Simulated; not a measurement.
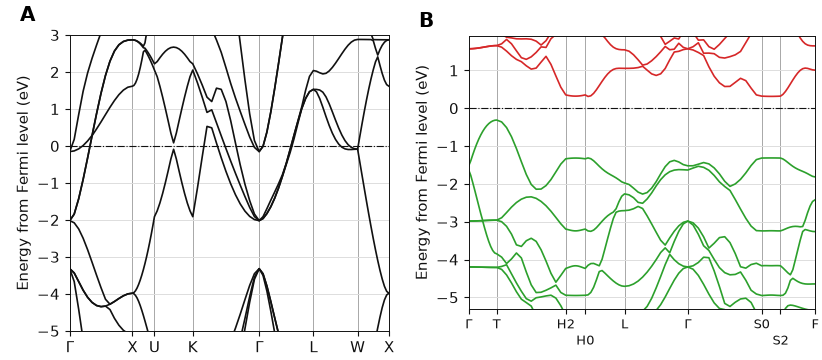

Two computed band structures (energies from the Fermi level, put mid-gap where there is a gap).

Q: Match each plot to its system.
1. MoS2, space group R3m, 3 atoms in the cell; PBEsol, the program
2. NbN, space group Fm-3m (No. 225), 2 atoms in the cell; PBEsol, the program

A: A is 2 (NbN: metal, path Γ–X–U–K–Γ–L–W–X); B is 1 (MoS2: gap 0.6 eV, path Γ–T–H2–H0–L–Γ–S0–S2–F).

Run times: of two timed runs behind this, the shorter needed 14 s of wall time and the longer 40 s, on one thread of Intel Xeon 6975P-C (Granite Rapids) or Intel Xeon Platinum 8488C (Sapphire Rapids). Shared hosts; development build.
